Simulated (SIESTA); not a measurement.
**CdF2: 7 runs along one coordinate**

System: CdF2 (3 atoms in the cell).
Method: Kohn-Sham DFT of a periodic cell, PBEsol, PseudoDojo 0.4 standard, converted to PSML, no spin polarisation (SIESTA 5.4.2).

The 7 runs differ only in the geometry, by an even scaling of the cell at fixed fractional positions. The structure derives from an entry of the Crystallography Open Database.

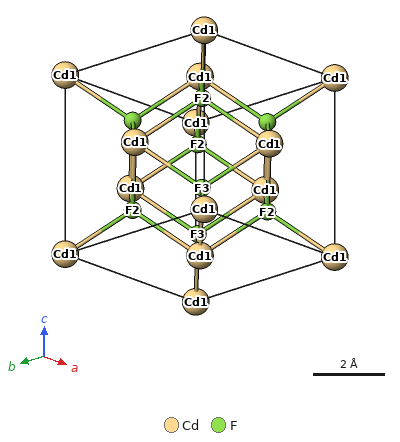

Figure 1. The structure of run 4 (ball-and-stick view of the cell 4 times as large as that of the calculation, set on its symmetry axes, seen at an oblique angle; atoms are numbered from 1 in the order of the input). An atom can appear more than once, as a periodic image.

## Input of run 4
```
SystemName                      CdF2
SystemLabel                     CdF2
NumberOfSpecies                 2
NumberOfAtoms                   3
%block ChemicalSpeciesLabel
  1  48 Cd
  2   9 F
%endblock ChemicalSpeciesLabel

LatticeConstant                 1.0 Ang
%block LatticeVectors
     0.0000000000     2.6940000000     2.6940000000
     2.6940000000     0.0000000000     2.6940000000
     2.6940000000     2.6940000000     0.0000000000
%endblock LatticeVectors
AtomicCoordinatesFormat         Fractional
%block AtomicCoordinatesAndAtomicSpecies
     0.0000000000     0.0000000000     0.0000000000  1  Cd
     0.7500000000     0.7500000000     0.7500000000  2  F
     0.2500000000     0.2500000000     0.2500000000  2  F
%endblock AtomicCoordinatesAndAtomicSpecies

%block kgrid.MonkhorstPack
    9   0   0  0.0
    0   9   0  0.0
    0   0   9  0.0
%endblock kgrid.MonkhorstPack
XC.Functional                   GGA
XC.Authors                      PBEsol
PAO.BasisSize                   DZP
PAO.EnergyShift                 0.003 Ry
Mesh.Cutoff                     800 Ry
OccupationFunction              FD
ElectronicTemperature           0.05 eV
MaxSCFIterations                120
SCF.MustConverge                false
SCF.Mixer.Method                Pulay
SCF.Mixer.Weight                0.25
SCF.Mixer.History               8
SCF.DM.Tolerance                5.0e-05
SCF.H.Tolerance                 1.0e-03 eV
WriteForces                     true
Charge.Mulliken                 end
%block PAO.Basis
  Cd 5
  n=4 0 2
    2.625 0.000
  n=5 0 2
    7.504 0.000
  n=4 1 2
    2.973 0.000
  n=5 1 1
    7.504
  n=4 2 2
    4.584 0.000
%endblock PAO.Basis
```

Command:
```bash
siesta < CdF2.fdf > CdF2.out 2>&1
```

Run 2 differs from it as follows:
```diff
-     0.0000000000     2.6940000000     2.6940000000
-     2.6940000000     0.0000000000     2.6940000000
-     2.6940000000     2.6940000000     0.0000000000
+     0.0000000000     2.6575901313     2.6575901313
+     2.6575901313     0.0000000000     2.6575901313
+     2.6575901313     2.6575901313     0.0000000000
```

## Results, with one run withheld

```tsv
run	volume per atom (Å³)	free energy per atom, from the lowest run given (meV)	pressure (GPa)	gap on the mesh (eV)
1	12.253	19.41	8.47	3.20
2	12.513	?	?	?
3	12.774	1.82	2.31	3.06
4	13.035	0.00	0.05	2.99
5	13.295	1.52	−1.95	2.93
6	13.556	6.44	−4.03	2.86
7	13.817	14.35	−5.67	2.80
```

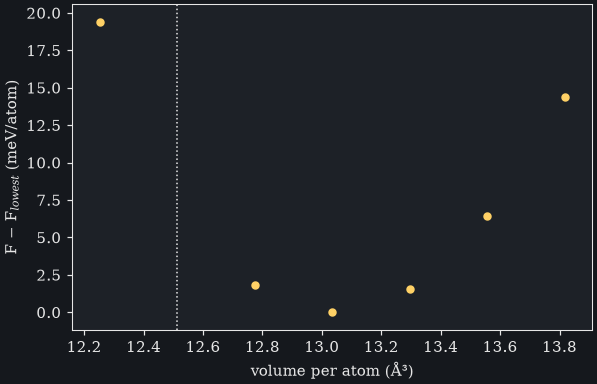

Figure 2. Free energy per atom of the runs given; the dotted line marks run 2.

Estimate the energy of run 2 from the others.

A cubic polynomial in V^(−2/3) (the Birch–Murnaghan form), fitted to the 6 runs given, misses them by at most 0.14 meV per atom. With x = V^(−2/3) − 0.17991 Å⁻², it reads F = −0.031407 − 370.09 x + 3.1864e+05 x² + 1.5083e+06 x³ (meV per atom). At run 2 it gives 8.24 meV per atom, and the run itself gives 8.05. The slope of the fit gives a pressure −dF/dV of 5.32 GPa there, and the run prints 5.46 GPa. The two needn't agree exactly: the fit is approximate, and the printed stress carries an error of its own. The fit has its minimum at 13.041 Å³ per atom, where V d²F/dV² gives 114 GPa: the bulk modulus at this level, since symmetry fixes the shape and the positions. The gap on the mesh goes, without turning, from 3.20 eV in run 1 to 2.80 eV in run 7; run 2 has 3.13 eV. These are gaps of this functional on this mesh, which can miss the band edges; they aren't the measured gap.

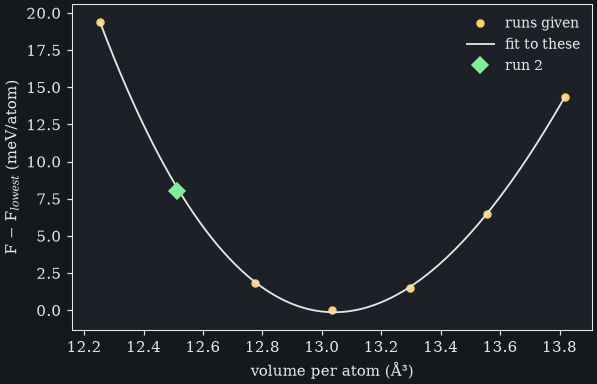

Figure 3. The fit and the withheld run.

## Some lines of the output (run 2)
```
[...]
outcell: Cell volume (Ang**3)        :     37.5400
stepf: Fermi-Dirac step function
siesta: Etot    =     -6102.977980
siesta: FreeEng =     -6102.977980
        iscf     Eharris(eV)        E_KS(eV)     FreeEng(eV)     dDmax    Ef(eV) dHmax(eV)
siesta: E_KS(eV) =            -6105.3482
siesta: E_KS - E_eggbox =     -6105.3482
siesta: Etot    =     -6105.348194
siesta: FreeEng =     -6105.348194
siesta:         Fermi =      -6.249978
siesta: Cell volume =         37.539977 Ang**3
    Orbital volume contribution        =           1.307163 eV
```

Notes: Points of doubt noted for this run: mulliken charges mean little with such far-reaching orbitals. With a small basis of atomic orbitals these values can differ much from converged plane-wave results.

Cost: 7 timed runs behind this (PBEsol single point; inputs of 3 atoms) took 25 to 28 s of wall time each (median 26 s), on one thread of Arm Neoverse V1. Launch command of the longest: `siesta CdF2.fdf > CdF2.out 2>&1`. The hosts were shared with other jobs.
